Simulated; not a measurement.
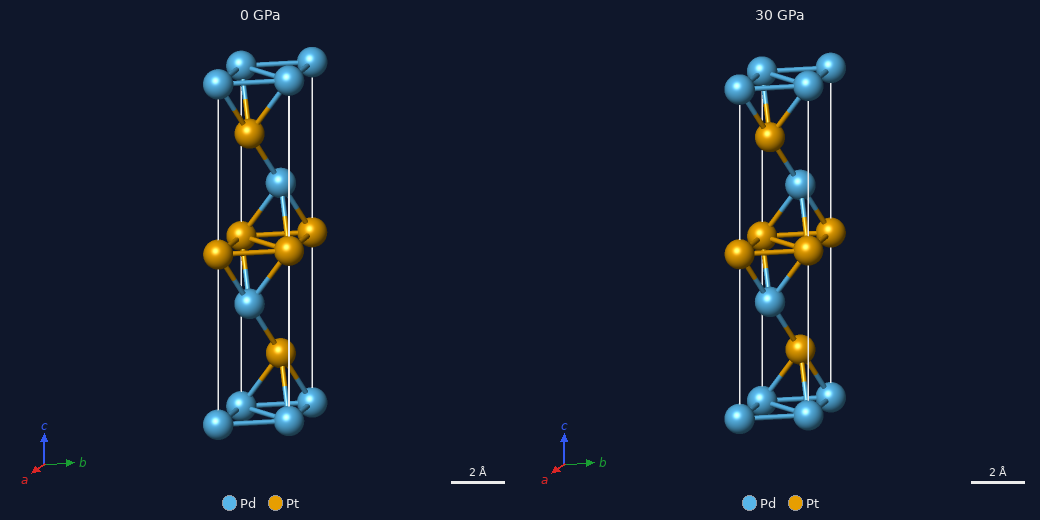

PdPt, space group R-3m (No. 166), relaxed (cell and atoms) under a series of hydrostatic pressures; the conventional cell is drawn at the lowest and the highest, to one scale (sticks follow a distance rule). The start was a structure listed in the Materials Project. It needn't be the stable form of this composition.

Alike in all runs: unnamed code; functional PBEsol; potentials built-in PAW; cutoff 420 eV; k mesh 11 × 11 × 11 on the run's cell of 2 atoms; occupations fermi-dirac, width 0.05 eV; no spin polarisation; no spin-orbit coupling.

| pressure (GPa) | volume (Å³/atom) | a (Å) | c (Å) |
| --- | --- | --- | --- |
| 0.0 | 14.739 | 2.753 | 13.476 |
| 2.0 | 14.623 | 2.746 | 13.438 |
| 5.0 | 14.460 | 2.736 | 13.385 |
| 10.0 | 14.210 | 2.720 | 13.303 |
| 20.0 | ? | ? | ? |
| 30.0 | 13.418 | 2.670 | 13.041 |

Q: Fit a third-order Birch-Murnaghan equation to the rows given and use it to fill in the volume that is left out.

A: The fit gives V0 = 14.74 Å³/atom, B0 = 248 GPa and B0′ = 5.3, which puts the volume at 20.0 GPa at 13.78 Å³/atom. The run gave volume 13.781 Å³/atom; a 2.693 Å; c 13.162 Å.

Q: Which axis yields most up to 30 GPa?

A: The axes shrink nearly alike: a −3.0 %, c −3.2 %, against −9.0 % in volume.

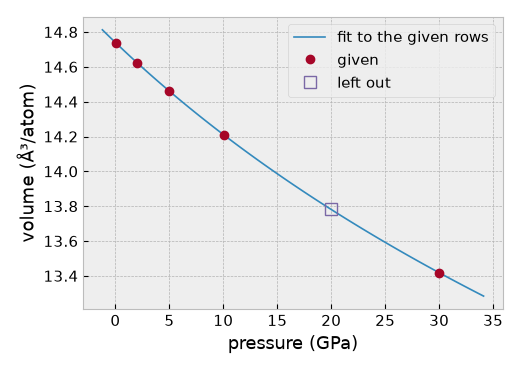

Volume against pressure, with the fit. The structure was kept in its own symmetry, so a change to another phase within this range wouldn't be seen.

Caveat: the plane-wave basis is chosen anew once the cell has moved, so the energies of steps on either side of that aren't comparable; spin-orbit coupling is left out, which matters for Pt, if less for volumes and forces than for levels.

Run times: 6 timed runs behind this (PBEsol cell relaxation; inputs of 2 atoms) took 16 to 22 s of wall time each (median 20 s), on 2 threads of Arm Neoverse V2. Launch command: `dft run input.yaml --threads 2 --pin off --max-ram 5632MiB --backend cpu --events-out ev --progress --plain --runs-dir out`. The hosts were shared with other jobs. The program was a development build.
